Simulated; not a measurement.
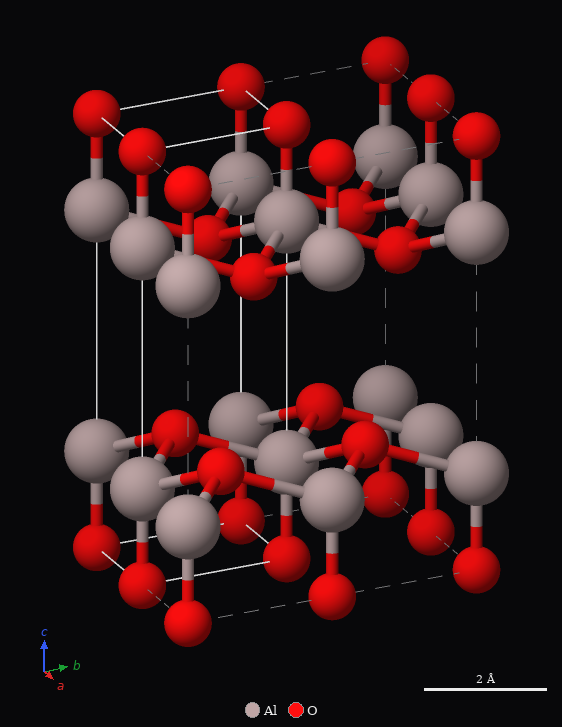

The figure gives a ball-and-stick picture of the atoms, viewed slightly off an axis. Shown are 2×2×1 repeats of the conventional unit cell, one of them outlined in solid lines.

Al2O3, space group P-3m1 (No. 164), a = 3.26 Å, b = 3.26 Å, c = 7.27 Å, α = 90.00°, β = 90.00°, γ = 120.00°.

All computed values are from DFT LDA, scalar-relativistic, plane waves, PAW. Settings: a plane-wave cutoff of 420 eV, Brillouin-zone sampling on a 12×12×4 mesh, Gaussian smearing of 0.05 eV, no spin polarisation.

Predict the gap.

A semiconductor at this level, with a gap of 2.51 eV on the k-mesh (the true edges may lie between mesh points, so the gap can be somewhat smaller).

What is the computed pressure?

The computed pressure is -16.0 GPa (stretched: it would shrink). The stress isn't hydrostatic: its largest component is 29.4 GPa in size.

The model was built from a structure listed in the Materials Project. The cell was then strained or its atoms displaced on purpose. A calculation with the program used it as input.

At this level of theory the cell isn't at rest (stretched, at -16 GPa and forces up to 2.7 eV/Å), so its distances can differ from those at equilibrium, the more so the softer the solid.

Timing: the LDA single point behind this (5 atoms in its input) needed 7 s (wall time) on one thread of Intel Xeon at 2.5 GHz (Skylake/Cascade Lake), with a peak memory of 0.36 GiB. Command: `dft run input.yaml --threads 1 --pin off --max-ram 2560MiB --backend cpu --events-out ev --progress --plain --runs-dir out`. The host was shared, and the program was a development build.
